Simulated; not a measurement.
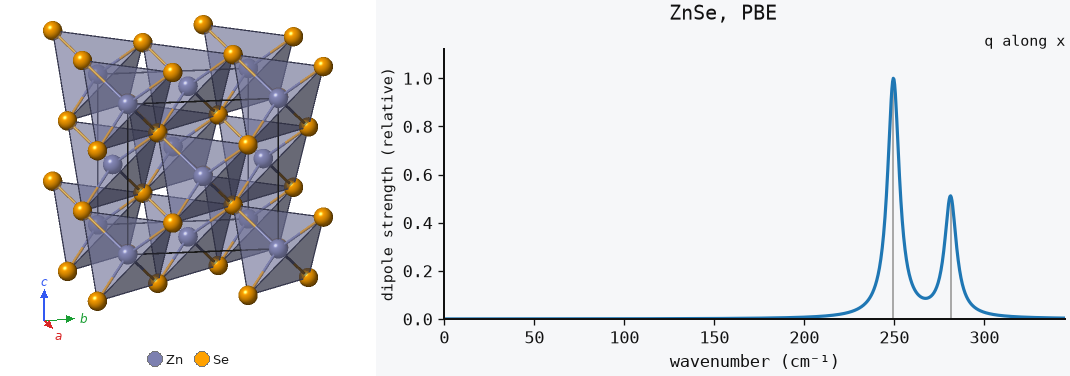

Plotted: polar optical modes, transverse and longitudinal, approaching the zone centre along x for ZnSe, space group F-43m (No. 216). Lines are broadened by Lorentzians of 8 cm⁻¹ full width; the spectrum is scaled to its strongest line. The conventional cell is drawn beside the plot.

The given structure:
```xyz
2
Lattice="0.0000 2.7264 2.7264 2.7264 0.0000 2.7264 2.7264 2.7264 0.0000" Properties=species:S:1:pos:R:3 pbc="T T T"
Zn    0.0000    0.0000    0.0000
Se    4.0895    4.0895    4.0895
```

Method: optical phonons of an insulator on the approach to the zone centre along x, y and z with the field of polar modes, imaginary frequencies are negative; plane waves with PAW datasets. Level: PBE, no spin polarisation.

wave cutoff 420 eV; k mesh 8×8×8; occupations fixed; pressure 12 GPa.

**Which of the stronger lines are transverse and which longitudinal?**

The transverse (TO, twofold) lines lie at 249.5 and the longitudinal (LO) ones at 281.2 cm⁻¹, the same along x, y and z by the cubic symmetry.

Limits of the calculation: response not fully shown to be converged on the k mesh.

Run time: the PBE phonon run behind this needed 95 s (wall time) on one thread of Arm Neoverse V1, with a peak memory of 0.71 GiB. Launch command: `dft run input.yaml --threads 1 --pin off --max-ram 3072MiB --backend cpu --events-out ev --progress --plain --runs-dir out`. The host was shared with other jobs. The program was a development build.
